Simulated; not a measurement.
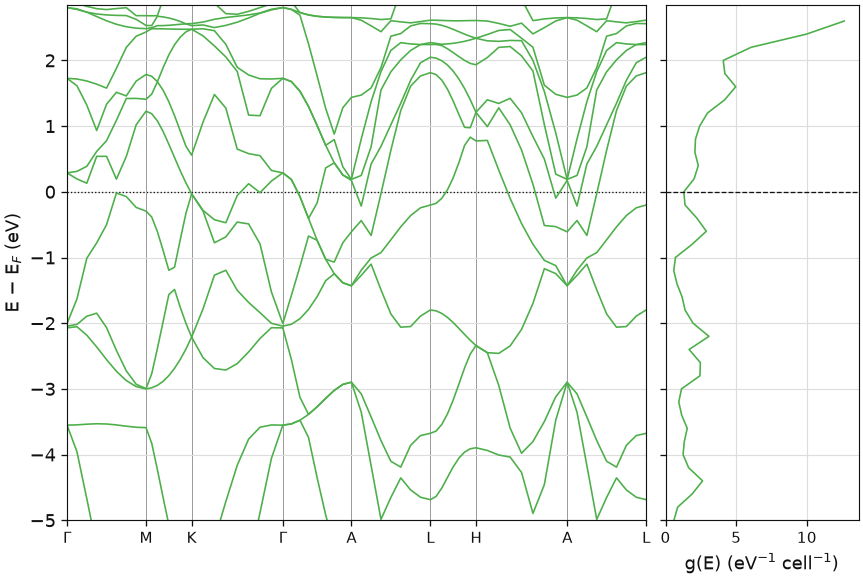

Band structure and density of states. Energies are counted from the Fermi level. The path runs straight from each named point to the next.

Which system does the plot belong to?
A. ThN, space group Fm-3m, 2 atoms in the cell; r2SCAN
B. ThP, space group Fm-3m (No. 225), 2 atoms in the cell; r2SCAN
C. ThSi₂, space group P6/mmm (No. 191), 3 atoms in the cell; PBE

Answer. C. A metal: 3 bands cross the Fermi level along this path. At H the nearest levels lie 2.34 eV below and 0.77 eV above the Fermi level. A hexagonal (primitive) lattice: the path Γ–M–K–Γ–A–L–H–A–L runs through the special points of its Brillouin zone.

Level of theory: DFT, PBE, PAW with the program's default frozen-core files, scalar-relativistic, no spin polarisation, 11×11×10 k mesh, 420 eV cutoff, Fermi-Dirac smearing of 0.03 eV.

Spin-orbit coupling is left out, which matters for Th.

Timing: 3 timed runs behind this (inputs of 2 to 3 atoms) took 6.4 to 24 s of wall time each, on one thread (processor not recorded). The program was a development build.
